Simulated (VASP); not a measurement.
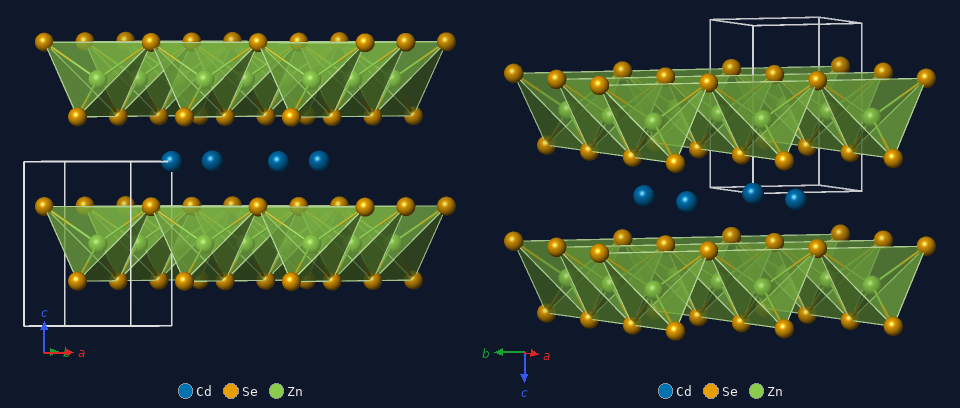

Polyhedra are drawn about Zn (bonds: Se–Zn below 2.8 Å); other atoms are plain spheres. Two views of the same piece.

ZnCdSe2 (space group P-4m2, No. 115). Coordinates: a cell listed in the Materials Project, as set up for an electronic-structure calculation.

What figure surrounds each Zn atom, and what does it share with the other drawn polyhedra?

Zn: ZnSe4 tetrahedron, sharing corners with four neighbours.

What is the connectivity of the polyhedra: isolated, groups, chains, layers or framework?

They form layers of corner-sharing tetrahedra parallel to (001). Their corner atoms also have Cd as close neighbours (those links are not drawn).

Timing: the PBE single point behind this (4 atoms in its input) took 44 s on one MPI rank of Intel Xeon 6975P-C (Granite Rapids). Command: `mpirun -np 1 vasp_std > vasp.out`. The host was shared with other jobs, which can slow a run.
